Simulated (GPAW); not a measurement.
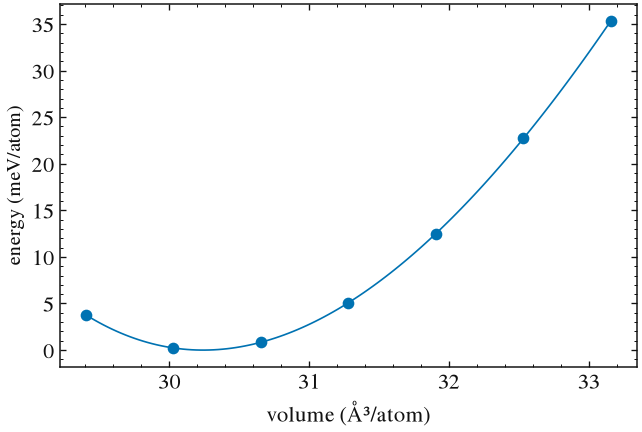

Plotted: energy against volume.

How it was computed, with GPAW 26.7.0: PAW DFT in plane waves, on a grid or in atomic orbitals, no spin polarisation; energies at scaled volumes of the given cell, shape and fractions fixed, counted from the fit's minimum, third-order Birch-Murnaghan fit. Level: AM05 with D4.

Question: For which of these solids was it computed?
A. Sr₃SnO, Pm-3m (No. 221)
B. SnTe, Fm-3m (No. 225)
C. KBr, Fm-3m (No. 225)

Answer: B, SnTe: energy from 0.22 meV/atom to 35.34 meV/atom, V0 30.24 Å³/atom, B0 49.1 GPa. The others give: KBr, energy from 0.05 meV/atom to 7.50 meV/atom, V0 36.13 Å³/atom, B0 13.8 GPa; Sr₃SnO, energy from 0.06 meV/atom to 21.00 meV/atom, V0 26.41 Å³/atom, B0 48.6 GPa.

Timing: 3 timed runs behind this (AM05+D4 equation of state; inputs of 2 to 5 atoms) needed 85 s to 7.2 min of wall time each, on one thread of Arm Neoverse V1 or Arm Neoverse V2. The hosts were shared with other jobs.
